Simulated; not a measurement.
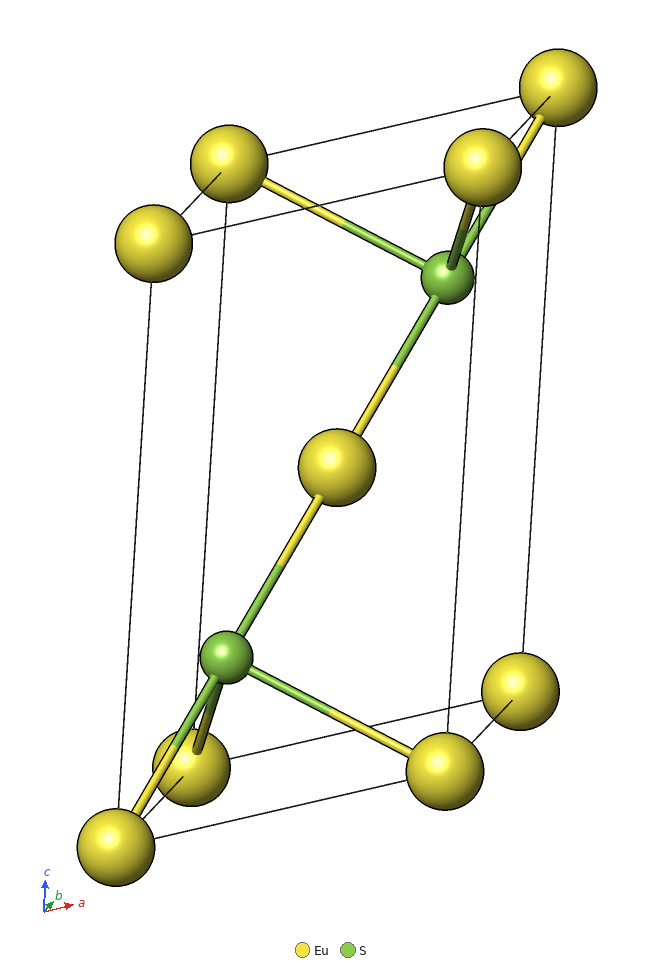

View slightly off an axis, drawn as a ball-and-stick model. The wireframe shows the cell (the run's own, in a reduced setting).

```xyz
4
Lattice="-2.9895 0.0000 -2.9895 -2.9895 -2.9895 0.0000 -5.9791 2.9895 2.9895" Properties=species:S:1:pos:R:3 pbc="T T T"
Eu    0.0000    0.0000    0.0000
Eu   -5.9791    0.0000    0.0000
S    -2.9895    0.0000    0.0000
S    -8.9686    0.0000    0.0000
```

Method: DFT, PAW plane waves, PBE; plane waves up to 420 eV, k-points about 0.30 Å⁻¹ apart, Fermi-Dirac smearing of 0.1 eV, collinear spins.

Q: What magnetic order and moments does the run give?

A: In the lowest state found: ferromagnetic (within this cell). Site moments: 2 Eu +6.8 μB. The net spin moment of the whole cell is 13.9 μB, including what lies between the atoms and on sites without an arrow.

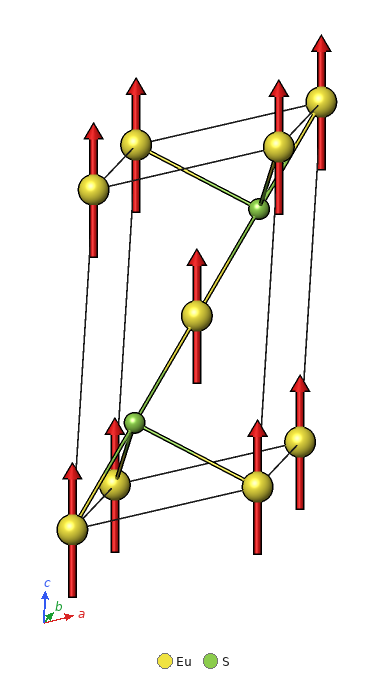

Arrows are the site magnetic moments above 0.25 μB (those induced on non-metal atoms are left out); longer means larger, and red and blue are up and down (without spin-orbit coupling the axis itself is arbitrary).

The picture shows a structure as deposited in the Crystallography Open Database, scaled to 101.1 % of the listed volume; the geometry isn't optimised. It went into a calculation with the program.

Cost: the run behind this (4 atoms in its input) took 88 s of wall time on one thread (processor not recorded). The program was a development build.
